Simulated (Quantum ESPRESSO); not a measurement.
# Projected density-of-states run, with input and output: TiNi (part 3 of 3)

Continued. System: TiNi (P4/mmm, 2 atoms in the cell). Method: Kohn-Sham DFT of a periodic cell, PBEsol, DFT+U, GBRV 1.5 PBEsol, spin-polarised (Quantum ESPRESSO 7.5); cutoff 612.26 eV, 4×4×4 k-mesh, fermi-dirac of 0.05 eV, collinear spins. The structure derives from a Materials Project entry.

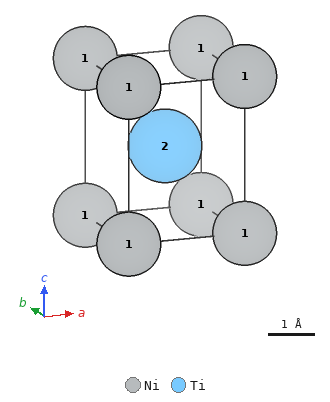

**Figure 1.** The structure (spheres-only view of the cell of the calculation, seen slightly off an axis; atoms are numbered from 1 in the order of the input).

## What the program printed, continued
```
          k = 0.3869-0.7737-0.5910 (   928 PWs)   bands (ev):

   -87.0164 -47.5760 -47.5635 -47.5541 -40.7238 -17.4383 -17.1286 -17.1032
    12.6543  12.7332  13.1357  13.4850  14.0509  14.5039  15.2135  15.4447
    17.7360  19.2950  20.8061  21.1522  23.0686  24.4899  28.5436  30.0723
    30.8111

          k =-0.7737-0.7737 0.0000 (   912 PWs)   bands (ev):

   -87.0148 -47.5742 -47.5742 -47.5605 -40.6861 -17.3961 -17.3961 -17.0491
    11.6758  12.0171  12.5229  12.5229  14.9124  15.9042  18.1065  18.1065
    18.1301  18.1301  18.4893  20.5130  25.2398  26.3645  27.4211  29.9501
    29.9501

          k =-0.7737-0.7737 0.2955 (   888 PWs)   bands (ev):

   -87.0150 -47.5740 -47.5740 -47.5610 -40.6846 -17.3959 -17.3959 -17.0716
    12.2702  12.3407  12.7581  12.7581  14.9136  15.3820  15.7366  15.7366
    18.6714  20.5165  21.1699  21.1699  23.9531  25.7544  27.3027  27.9362
    27.9362

          k =-0.7737-0.7737-0.5910 (   920 PWs)   bands (ev):

   -87.0152 -47.5739 -47.5739 -47.5615 -40.6831 -17.3957 -17.3957 -17.0940
    12.6789  13.1811  13.1811  13.4478  14.2476  14.5624  14.5624  14.9147
    18.9261  20.5200  22.9859  24.3106  24.3106  24.8423  24.8423  24.9212
    27.2399

 ------ SPIN DOWN ----------

          k = 0.0000 0.0000 0.0000 (   927 PWs)   bands (ev):

   -86.6690 -47.2742 -47.1735 -47.1735 -40.9973 -17.2875 -17.0300 -17.0300
     8.2646  12.0772  12.6436  14.1270  14.1270  14.7436  15.5728  16.6887
    18.8825  18.8825  19.2958  19.7331  27.6555  27.9815  27.9815  33.6005
    34.7879

          k = 0.0000 0.0000 0.2955 (   926 PWs)   bands (ev):

   -86.6690 -47.2755 -47.1734 -47.1734 -40.9943 -17.3186 -17.0297 -17.0297
     9.0922  12.1907  12.9242  14.2336  14.2336  14.7736  15.1960  15.7099
    18.3619  18.3619  18.3754  19.2474  29.4718  29.4718  30.4544  32.5065
    35.8342

          k = 0.0000 0.0000-0.5910 (   942 PWs)   bands (ev):

   -86.6691 -47.2769 -47.1733 -47.1733 -40.9913 -17.3494 -17.0294 -17.0294
    10.8262  11.4852  13.3430  14.3588  14.3588  14.3992  14.6820  14.8042
    17.7601  17.8796  17.8796  19.1984  31.9418  32.4348  32.4348  32.6486
    33.4541

          k = 0.0000 0.3869 0.0000 (   925 PWs)   bands (ev):

   -86.6676 -47.2721 -47.1944 -47.1718 -40.9542 -17.3546 -17.2535 -17.0024
     9.6428  12.7366  13.0845  13.7986  14.3093  14.4806  15.7849  16.3263
    16.9296  18.2875  18.7421  23.1111  23.4616  27.4984  30.3174  33.4404
    33.5742

          k = 0.0000 0.3869 0.2955 (   925 PWs)   bands (ev):

   -86.6674 -47.2732 -47.1942 -47.1718 -40.9525 -17.3513 -17.2789 -17.0014
    10.2928  12.7669  13.3062  13.8191  14.1999  14.4708  15.4161  15.9051
    17.0270  18.2671  18.7913  20.5652  24.4440  29.8316  31.2743  31.3293
    34.5228

          k = 0.0000 0.3869-0.5910 (   934 PWs)   bands (ev):

   -86.6672 -47.2743 -47.1940 -47.1717 -40.9508 -17.3476 -17.3047 -17.0004
    11.4694  12.1869  13.6693  14.2158  14.2350  14.3197  14.3518  15.7950
    17.6777  18.3515  18.4354  18.6681  26.0942  27.7567  32.8020  33.2243
    34.8280

          k = 0.0000-0.7737 0.0000 (   904 PWs)   bands (ev):

   -86.6661 -47.2701 -47.2154 -47.1701 -40.9105 -17.6685 -17.2192 -16.9747
    12.3266  12.7907  13.5035  13.5376  14.2339  14.5076  15.2013  15.4975
    16.5367  17.4857  18.5851  21.0429  27.3150  28.2423  28.6649  31.3814
    34.9444

          k = 0.0000-0.7737 0.2955 (   926 PWs)   bands (ev):

   -86.6657 -47.2709 -47.2150 -47.1701 -40.9101 -17.6620 -17.2394 -16.9730
    12.0084  12.4301  13.7634  14.0791  14.2559  14.5038  15.5685  15.8241
    16.5810  17.8868  18.7494  20.3900  24.5231  25.5553  32.3033  34.0023
    34.6524

          k = 0.0000-0.7737-0.5910 (   916 PWs)   bands (ev):

   -86.6654 -47.2717 -47.2146 -47.1701 -40.9096 -17.6555 -17.2596 -16.9713
    11.6980  12.2152  13.9353  14.0475  14.1784  15.9123  15.9666  16.0430
    16.4143  18.2511  18.9017  19.0254  23.2948  24.3753  33.3518  33.4642
    34.3261

          k = 0.3869 0.3869 0.0000 (   932 PWs)   bands (ev):

   -86.6660 -47.2702 -47.1928 -47.1921 -40.9130 -17.3276 -17.3049 -17.2181
    10.7677  12.8612  13.4013  13.7052  13.7668  14.2519  16.6765  16.7007
    17.0699  17.5338  18.4004  23.4046  25.2056  25.9609  27.7299  33.2788
    34.1383

          k = 0.3869 0.3869 0.2955 (   927 PWs)   bands (ev):

   -86.6659 -47.2711 -47.1926 -47.1919 -40.9117 -17.3237 -17.3044 -17.2415
    11.3813  13.2133  13.4832  13.5006  13.7195  14.0417  15.8690  16.6932
    17.5994  17.6983  18.0447  22.2138  24.7513  26.1926  30.8728  31.0155
    31.9109

          k = 0.3869 0.3869-0.5910 (   936 PWs)   bands (ev):

   -86.6658 -47.2720 -47.1924 -47.1918 -40.9104 -17.3196 -17.3040 -17.2650
    12.3940  12.9312  13.6155  13.6918  13.7318  14.3856  14.4305  16.8860
    16.9520  17.8294  19.5216  19.7014  26.5937  26.7272  28.6356  29.1465
    34.3488

          k = 0.3869-0.7737 0.0000 (   924 PWs)   bands (ev):

   -86.6643 -47.2683 -47.2130 -47.1904 -40.8711 -17.6202 -17.2777 -17.1825
    12.2562  12.5301  13.0847  13.2426  14.0735  15.3124  16.1198  16.9480
    17.1795  18.1140  18.3089  20.8428  27.8443  28.2012  28.8247  29.2431
    30.0410

          k = 0.3869-0.7737 0.2955 (   912 PWs)   bands (ev):

   -86.6643 -47.2690 -47.2127 -47.1903 -40.8702 -17.6169 -17.2767 -17.2038
    12.5624  12.7322  13.2238  13.4221  13.9246  15.1333  15.6715  16.0723
    17.2858  18.6214  19.7398  20.9462  24.7651  26.1453  28.1786  29.5762
    31.7382

          k = 0.3869-0.7737-0.5910 (   928 PWs)   bands (ev):

   -86.6643 -47.2696 -47.2124 -47.1902 -40.8692 -17.6135 -17.2758 -17.2251
    12.7783  12.8741  13.3293  13.6865  14.4203  14.4595  15.1717  15.8635
    17.4132  19.0398  20.8002  21.0887  23.0768  24.3346  28.6062  30.0592
    30.7031

          k =-0.7737-0.7737 0.0000 (   912 PWs)   bands (ev):

   -86.6626 -47.2666 -47.2107 -47.2107 -40.8309 -17.5716 -17.5716 -17.1457
    11.7548  12.1374  12.6683  12.6683  15.5101  16.1674  18.0759  18.0759
    18.1334  18.1334  18.3956  20.0456  25.2656  26.3077  27.4427  29.7656
    29.7656

          k =-0.7737-0.7737 0.2955 (   888 PWs)   bands (ev):

   -86.6628 -47.2671 -47.2105 -47.2105 -40.8295 -17.5714 -17.5714 -17.1680
    12.3397  12.4896  12.9112  12.9112  15.5114  15.6437  15.7298  15.7298
    18.5274  20.0490  21.1292  21.1292  24.0169  25.7279  27.2900  27.8167
    27.8167

          k =-0.7737-0.7737-0.5910 (   920 PWs)   bands (ev):

   -86.6630 -47.2676 -47.2103 -47.2103 -40.8280 -17.5713 -17.5713 -17.1904
    12.8633  13.3843  13.3843  13.3998  14.5101  14.5101  14.6126  15.5126
    18.7109  20.0524  23.0724  24.1759  24.1759  24.8341  24.8341  24.9403
    27.2154

     the Fermi energy is    15.8508 ev

!    total energy              =    -462.16714885 Ry
     estimated scf accuracy    <          2.2E-10 Ry
     smearing contrib. (-TS)   =      -0.00234894 Ry
     internal energy E=F+TS    =    -462.16479990 Ry

     The total energy is F=E-TS. E is the sum of the following terms:
     one-electron contribution =    -257.93591968 Ry
     hartree contribution      =     144.29267978 Ry
     xc contribution           =     -53.07842149 Ry
     ewald contribution        =    -295.54994628 Ry
     Hubbard energy            =       0.10680777 Ry

     total magnetization       =     0.07 Bohr mag/cell
     absolute magnetization    =     0.48 Bohr mag/cell

     convergence has been achieved in  46 iterations

     negative rho (up, down):  4.966E-04 4.001E-04

     Forces acting on atoms (cartesian axes, Ry/au):

     atom    1 type  1   force =     0.00000000    0.00000000    0.00000000
     atom    2 type  2   force =     0.00000000    0.00000000    0.00000000

     Total force =     0.000000     Total SCF correction =     0.000000

     Computing stress (Cartesian axis) and pressure

     negative rho (up, down):  4.966E-04 4.001E-04
          total   stress  (Ry/bohr**3)                   (kbar)     P=      -44.09
  -0.00006985   0.00000000   0.00000000          -10.28        0.00        0.00
   0.00000000  -0.00006985   0.00000000            0.00      -10.28        0.00
   0.00000000   0.00000000  -0.00075955            0.00        0.00     -111.73

=------------------------------------------------------------------------------=
   JOB DONE.
=------------------------------------------------------------------------------=
```

## File pp_potential.out
```
This program is part of the open-source Quantum ESPRESSO suite
     for quantum simulation of materials; please cite
         "P. Giannozzi et al., J. Phys.:Condens. Matter 21 395502 (2009);
         "P. Giannozzi et al., J. Phys.:Condens. Matter 29 465901 (2017);
         "P. Giannozzi et al., J. Chem. Phys. 152 154105 (2020);
          URL
     in publications or presentations arising from this work. More details at

     ./tmp/pwscf.save/

     IMPORTANT: XC functional enforced from input :
     Exchange-correlation= PBESOL
                           (   1   4  10   8   0   0   0)
     Any further DFT definition will be discarded
     Please, verify this is what you really want

     G-vector sticks info
     --------------------
     sticks:   dense  smooth     PW     G-vecs:    dense   smooth      PW
     Sum         761     377    121                20929     7341    1393

     Using Slab Decomposition

     Check: negative core charge=   -0.000014

     negative rho (up, down):  4.966E-04 4.001E-04

     Calling punch_plot, plot_num =  11
     Writing data to file  potential.dat
     Reading data from file  potential.dat

     Writing data to be plotted to file potential.cube
     Plot Type: 3D                     Output format: Gaussian cube

=------------------------------------------------------------------------------=
   JOB DONE.
=------------------------------------------------------------------------------=
```

## File pp_spin.out
```
This program is part of the open-source Quantum ESPRESSO suite
     for quantum simulation of materials; please cite
         "P. Giannozzi et al., J. Phys.:Condens. Matter 21 395502 (2009);
         "P. Giannozzi et al., J. Phys.:Condens. Matter 29 465901 (2017);
         "P. Giannozzi et al., J. Chem. Phys. 152 154105 (2020);
          URL
     in publications or presentations arising from this work. More details at

     ./tmp/pwscf.save/

     IMPORTANT: XC functional enforced from input :
     Exchange-correlation= PBESOL
                           (   1   4  10   8   0   0   0)
     Any further DFT definition will be discarded
     Please, verify this is what you really want

     G-vector sticks info
     --------------------
     sticks:   dense  smooth     PW     G-vecs:    dense   smooth      PW
     Sum         761     377    121                20929     7341    1393

     Using Slab Decomposition

     Check: negative core charge=   -0.000014

     negative rho (up, down):  4.966E-04 4.001E-04

     Calling punch_plot, plot_num =   6
     Writing data to file  spin.dat
     Reading data from file  spin.dat

     Writing data to be plotted to file spin.cube
     Plot Type: 3D                     Output format: Gaussian cube

=------------------------------------------------------------------------------=
   JOB DONE.
=------------------------------------------------------------------------------=
```

## File projwfc.out
```
This program is part of the open-source Quantum ESPRESSO suite
     for quantum simulation of materials; please cite
         "P. Giannozzi et al., J. Phys.:Condens. Matter 21 395502 (2009);
         "P. Giannozzi et al., J. Phys.:Condens. Matter 29 465901 (2017);
         "P. Giannozzi et al., J. Chem. Phys. 152 154105 (2020);
          URL
     in publications or presentations arising from this work. More details at

     ./tmp/pwscf.save/

     IMPORTANT: XC functional enforced from input :
     Exchange-correlation= PBESOL
                           (   1   4  10   8   0   0   0)
     Any further DFT definition will be discarded
     Please, verify this is what you really want

     G-vector sticks info
     --------------------
     sticks:   dense  smooth     PW     G-vecs:    dense   smooth      PW
     Sum         761     377    121                20929     7341    1393

     Using Slab Decomposition

     Check: negative core charge=   -0.000014

     negative rho (up, down):  4.966E-04 4.001E-04

     Optimized tetrahedron method (read from file)
     [opt_tetra]  Optimized tetrahedron method is used.

     Calling projwave ....
     Subspace diagonalization in iterative solution of the eigenvalue problem:
     a serial algorithm will be used

  Problem Sizes
  natomwfc =           23
  nbnd     =           25
  nkstot   =           80
  npwx     =          942
  nkb      =           36

     Atomic states used for projection
     (read from pseudopotential files):

     state #   1: atom   1 (Ni ), wfc  1 (l=0 m= 1)
     state #   2: atom   1 (Ni ), wfc  2 (l=1 m= 1)
     state #   3: atom   1 (Ni ), wfc  2 (l=1 m= 2)
     state #   4: atom   1 (Ni ), wfc  2 (l=1 m= 3)
     state #   5: atom   1 (Ni ), wfc  3 (l=2 m= 1)
     state #   6: atom   1 (Ni ), wfc  3 (l=2 m= 2)
     state #   7: atom   1 (Ni ), wfc  3 (l=2 m= 3)
     state #   8: atom   1 (Ni ), wfc  3 (l=2 m= 4)
     state #   9: atom   1 (Ni ), wfc  3 (l=2 m= 5)
     state #  10: atom   1 (Ni ), wfc  4 (l=0 m= 1)
     state #  11: atom   1 (Ni ), wfc  5 (l=1 m= 1)
     state #  12: atom   1 (Ni ), wfc  5 (l=1 m= 2)
     state #  13: atom   1 (Ni ), wfc  5 (l=1 m= 3)
     state #  14: atom   2 (Ti ), wfc  1 (l=0 m= 1)
     state #  15: atom   2 (Ti ), wfc  2 (l=1 m= 1)
     state #  16: atom   2 (Ti ), wfc  2 (l=1 m= 2)
     state #  17: atom   2 (Ti ), wfc  2 (l=1 m= 3)
     state #  18: atom   2 (Ti ), wfc  3 (l=0 m= 1)
     state #  19: atom   2 (Ti ), wfc  4 (l=2 m= 1)
     state #  20: atom   2 (Ti ), wfc  4 (l=2 m= 2)
     state #  21: atom   2 (Ti ), wfc  4 (l=2 m= 3)
     state #  22: atom   2 (Ti ), wfc  4 (l=2 m= 4)
     state #  23: atom   2 (Ti ), wfc  4 (l=2 m= 5)

[... projections at each k point ...]
Lowdin Charges:

     Atom #   1: total charge =  18.9660, s =  2.7967, p =  7.5102, d =  8.6592,
                 spin up      =   9.5655, s =  1.4019,
                 spin up      =   9.5655, p =  3.7424, pz=  1.2780, px=  1.2322, py=  1.2322,
                 spin up      =   9.5655, d =  4.4212, dz2=  0.8789, dxz=  0.8861, dyz=  0.8861, dx2-y2=  0.8536, dxy=  0.9164,
                 spin down    =   9.4005, s =  1.3948,
                 spin down    =   9.4005, p =  3.7678, pz=  1.2825, px=  1.2426, py=  1.2426,
                 spin down    =   9.4005, d =  4.2379, dz2=  0.8290, dxz=  0.8709, dyz=  0.8709, dx2-y2=  0.7614, dxy=  0.9056,
                 polarization =   0.1650, s =  0.0071, p = -0.0254, d =  0.1833,
     Atom #   2: total charge =  10.8513, s =  2.5486, p =  5.9586, d =  2.3441,
                 spin up      =   5.3255, s =  1.2706,
                 spin up      =   5.3255, p =  2.9787, pz=  0.9927, px=  0.9930, py=  0.9930,
                 spin up      =   5.3255, d =  1.0761, dz2=  0.1368, dxz=  0.2553, dyz=  0.2553, dx2-y2=  0.1850, dxy=  0.2436,
                 spin down    =   5.5258, s =  1.2779,
                 spin down    =   5.5258, p =  2.9799, pz=  0.9929, px=  0.9935, py=  0.9935,
                 spin down    =   5.5258, d =  1.2680, dz2=  0.1721, dxz=  0.2624, dyz=  0.2624, dx2-y2=  0.3268, dxy=  0.2442,
                 polarization =  -0.2003, s = -0.0073, p = -0.0011, d = -0.1919,
     Spilling Parameter:   0.0061

=------------------------------------------------------------------------------=
   JOB DONE.
=------------------------------------------------------------------------------=
```

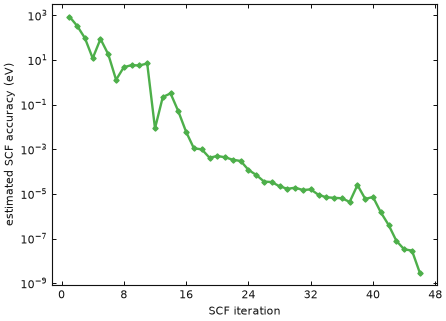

**Figure 2.** Convergence of the self-consistent field: estimated SCF accuracy against the iteration. The field takes 46 iterations in all.

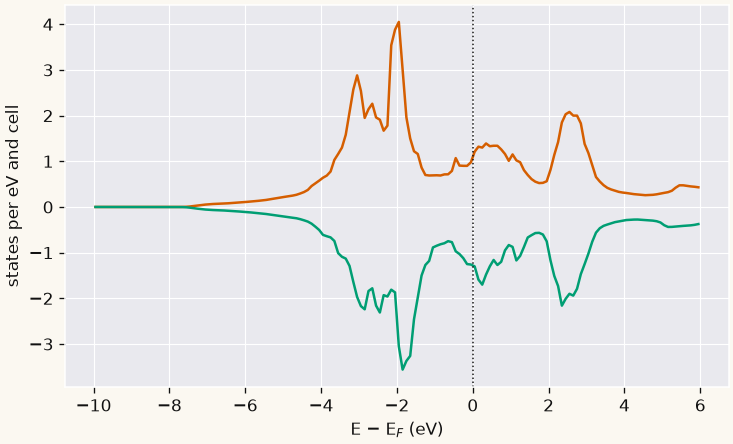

**Figure 3.** Density of states from the levels on the mesh of the run, whose fine structure reflects that mesh, with energies from the Fermi level of the run (spin down drawn downwards). At the top of the window the curve may fall because the computed bands end.

This output came from the following input.

## The input
```
&CONTROL
  calculation = 'scf'
  prefix = 'pwscf'
  outdir = './tmp'
  pseudo_dir = './pseudo'
  tprnfor = .true.
  tstress = .true.
  disk_io = 'low'
/
&SYSTEM
  ibrav = 0
  celldm(1) = 8
  nat = 2
  ntyp = 2
  ecutwfc = 45
  ecutrho = 360
  nbnd = 25
  occupations = 'smearing'
  smearing = 'fd'
  degauss = 0.00367493
  nspin = 2
  starting_magnetization(1) = 0.0556
  starting_magnetization(2) = -0.0833
/
&ELECTRONS
  conv_thr = 4d-10
  electron_maxstep = 120
  mixing_beta = 0.3
/
ATOMIC_SPECIES
Ni    58.6934 ni_pbesol_v1.4.uspp.F.UPF
Ti    47.8670 ti_pbesol_v1.4.uspp.F.UPF
CELL_PARAMETERS alat
  0.6462398001162   0.0000000000000   0.0000000000000
  0.0000000000000   0.6462398001162   0.0000000000000
  0.0000000000000   0.0000000000000   0.8459855049995
ATOMIC_POSITIONS crystal
Ni     0.0000000000    0.0000000000    0.0000000000
Ti     0.5000000000    0.5000000000    0.5000000000
K_POINTS automatic
4 4 4 0 0 0
HUBBARD {ortho-atomic}
U Ni-3d 1.0
U Ti-3d 1.0
```

## File pp_density.in
```
&INPUTPP
  prefix = 'pwscf'
  outdir = './tmp'
  filplot = 'density.dat'
  plot_num = 0
/
&PLOT
  nfile = 1
  filepp(1) = 'density.dat'
  iflag = 3
  output_format = 6
  fileout = 'density.cube'
/
```

## File pp_potential.in
```
&INPUTPP
  prefix = 'pwscf'
  outdir = './tmp'
  filplot = 'potential.dat'
  plot_num = 11
/
&PLOT
  nfile = 1
  filepp(1) = 'potential.dat'
  iflag = 3
  output_format = 6
  fileout = 'potential.cube'
/
```

## File pp_spin.in
```
&INPUTPP
  prefix = 'pwscf'
  outdir = './tmp'
  filplot = 'spin.dat'
  plot_num = 6
/
&PLOT
  nfile = 1
  filepp(1) = 'spin.dat'
  iflag = 3
  output_format = 6
  fileout = 'spin.cube'
/
```

## File nscf.in
```
&CONTROL
  calculation = 'nscf'
  prefix = 'pwscf'
  outdir = './tmp'
  pseudo_dir = './pseudo'
  disk_io = 'low'
/
&SYSTEM
  ibrav = 0
  celldm(1) = 8
  nat = 2
  ntyp = 2
  ecutwfc = 45
  ecutrho = 360
  nbnd = 25
  occupations = 'tetrahedra_opt'
  nspin = 2
  starting_magnetization(1) = 0.0556
  starting_magnetization(2) = -0.0833
/
&ELECTRONS
  conv_thr = 1d-08
  electron_maxstep = 120
  mixing_beta = 0.3
  startingwfc = 'random'
/
ATOMIC_SPECIES
Ni    58.6934 ni_pbesol_v1.4.uspp.F.UPF
Ti    47.8670 ti_pbesol_v1.4.uspp.F.UPF
CELL_PARAMETERS alat
  0.6462398001162   0.0000000000000   0.0000000000000
  0.0000000000000   0.6462398001162   0.0000000000000
  0.0000000000000   0.0000000000000   0.8459855049995
ATOMIC_POSITIONS crystal
Ni     0.0000000000    0.0000000000    0.0000000000
Ti     0.5000000000    0.5000000000    0.5000000000
K_POINTS automatic
6 6 6 0 0 0
HUBBARD {ortho-atomic}
U Ni-3d 1.0
U Ti-3d 1.0
```

## File projwfc.in
```
&PROJWFC
  prefix = 'pwscf'
  outdir = './tmp'
  filpdos = 'p'
  Emin = 1
  Emax = 26
  DeltaE = 0.05
/
```

Launch command:
```bash
OMP_NUM_THREADS=1 mpirun -n 2 pw.x -nk 2 -in pw.in > pw.out
OMP_NUM_THREADS=1 mpirun -n 1 pp.x -in pp_density.in > pp_density.out
OMP_NUM_THREADS=1 mpirun -n 1 pp.x -in pp_potential.in > pp_potential.out
OMP_NUM_THREADS=1 mpirun -n 1 pp.x -in pp_spin.in > pp_spin.out
OMP_NUM_THREADS=1 mpirun -n 2 pw.x -nk 2 -in nscf.in > nscf.out
OMP_NUM_THREADS=1 mpirun -n 1 projwfc.x -in projwfc.in > projwfc.out
```

## Summary

- outcome: converged
- space group (tolerance 0.01 Å): P4/mmm (123)
- electrons treated: 30
- free energy: −6288.1044 eV
- Fermi energy of the self-consistent step: 15.851 eV
- gap on the k-point mesh: none (metallic)
- net moment of the cell: 0.07 μB
- integrated absolute moment: 0.48 μB
- pressure: −4.41 GPa
- largest force (length of the vector): under 0.001 eV/Å
- hardware: 2 threads of Intel Xeon @ 2.50GHz (Skylake/Cascade Lake), 189 GiB of memory available, shared host
- wall time: 1.7 min (CPU time 3.2 min)
- peak memory: 0.2 GiB

## Remarks

Notes on the run: negative rho. Points of doubt noted for this run: coarse mesh. The k-point mesh is coarse for a cell of this size, so the results may not be converged.
